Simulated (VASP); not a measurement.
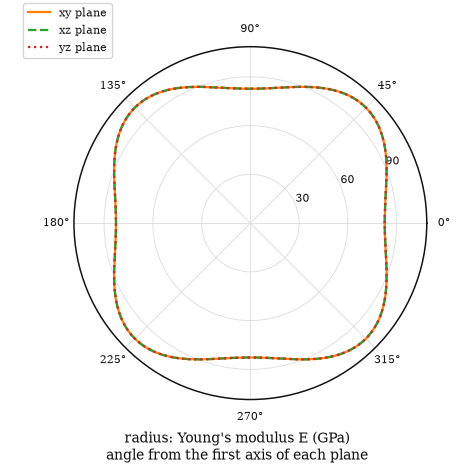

The plot gives the computed Young's modulus as a function of direction in the xy, xz and yz planes.

Computed with VASP 6.6.1: plane-wave DFT, no spin polarisation; elastic constants in Voigt order on the axes of the given cell. Level: PBEsol.

### For which of these solids was it computed?
A. BN, F-43m (No. 216), 5.9 Å³/atom
B. Ge, Fd-3m (No. 227), 22.9 Å³/atom
C. SiOs, Pm-3m (No. 221), 12.7 Å³/atom

B, Ge: E along x, y, z: 82.7, 82.7, 82.7 GPa. The others give: BN, E along x, y, z: 723, 723, 723 GPa; SiOs, E along x, y, z: 521, 521, 521 GPa.

Run times: 3 timed runs behind this (PBEsol elastic-constant; inputs of 2 atoms) took 2.2 to 6.2 min of wall time each, on one MPI rank of various AMD EPYC and Intel Xeon processors. The hosts were shared, so the times are rough.
